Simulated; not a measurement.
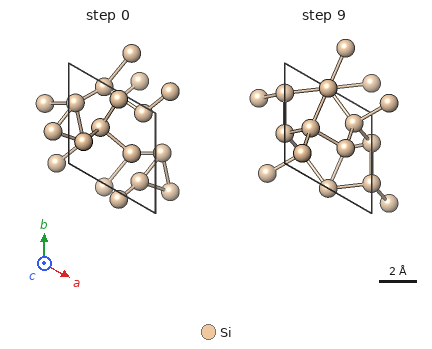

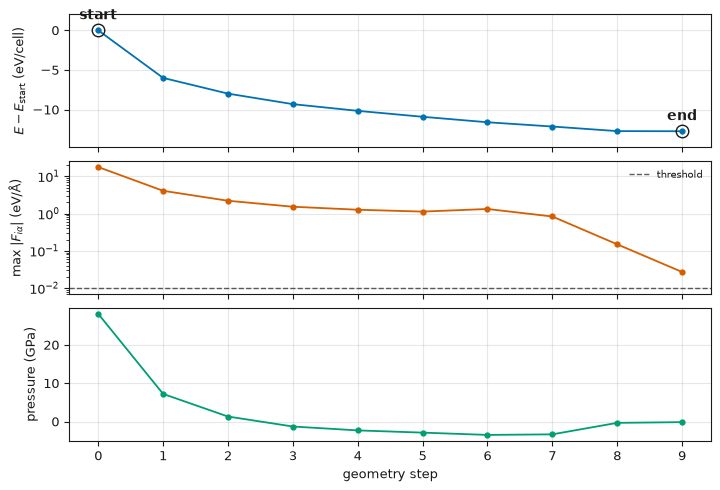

First and last geometry of a relaxation of crystalline Si (set up in P1), with the history of the run. Style: ball-and-stick. Shown: the cell of the calculation, along the c axis.

Case: all atoms moved at random, sigma 0.4 Å for each component; relaxed back.

The calculation used DFT r2SCAN, scalar-relativistic, plane waves, PAW.

The input:
```yaml
crystal:
  lattice:
    - [-3.3236145465, 3.3236145465, 3.3236145465]
    - [3.3236145465, -3.3236145465, 3.3236145465]
    - [3.3236145465, 3.3236145465, -3.3236145465]
  atoms:
    - { symbol: Si, position: [0.170609488, 0.301566567, 0.2365188565] }
    - { symbol: Si, position: [0.5764471392, -0.0716006729, 0.3683534869] }
    - { symbol: Si, position: [0.3649459417, 0.5406642096, -0.0349437121] }
    - { symbol: Si, position: [-0.1822128587, 0.2282327618, 0.4089465879] }
    - { symbol: Si, position: [0.8599465542, 0.9310882042, 0.8578642574] }
    - { symbol: Si, position: [0.4083629223, -0.0320703801, 0.6235470762] }
    - { symbol: Si, position: [0.7253790048, 0.4604777737, 0.0167889194] }
    - { symbol: Si, position: [0.0765218084, 0.6416415366, 0.5229245277] }
basis:
  ecutwfc: 500
kpoints:
  mp_grid: { grid: [8, 8, 8] }
hamiltonian:
  xc: r2scan
scf:
  occupations: { method: gaussian, width: 0.15 }
output:
  forces: true
  stress: true
  eigenvalues: true
relax:
  adjacent_minimum: "off"
  f_tol: 0.01
  max_steps: 80
  cell: { stress_tol: 0.1 }
```

Launched with:
```bash
dft run input.yaml --threads 2 --pin off --max-ram 5120MiB --backend cpu --events-out ev --progress --plain --runs-dir out
```

Did the run converge, and what did it change?

The run was cut off at its time limit before it had confirmed the relaxation, so the last structure need not be the relaxed one. The energy falls by 12.713 eV per cell of the calculation in 9 geometry steps. Largest force component: 18 eV/Å at the start, 0.027 eV/Å at the end. The pressure goes from 28.11 to −0.15 GPa. The largest move relative to the cell is that of Si4, 0.86 Å roughly along [2 1 1]. The drawn cell changes as follows: a = c 5.757 → 5.760 Å (+0.1 %), b 5.757 → 5.759 Å (0.0 %); the volume changes by +0.2 %. Near-neighbour distances that change, for instance: Si1–Si2 3.728 → 2.395 Å, Si1–Si8 2.448 → 3.587 Å, Si1–Si7 3.030 → 3.877 Å, Si2–Si5 2.737 → 3.585 Å. Among the angles between lasting bonds that change: Si2–Si4–Si8 165.4° → 99.1°, Si4–Si8–Si6 158.5° → 99.1°, Si5–Si6–Si7 81.3° → 117.7°. The space group (tolerance 0.01 Å) goes from P1 (No. 1) to Ia-3 (No. 206). The run took 16 min on 2 threads of Intel(R) Xeon(R) Platinum 8259CL CPU @ 2.50GHz (Skylake/Cascade Lake), on a shared host, peak memory 1.5 GiB.
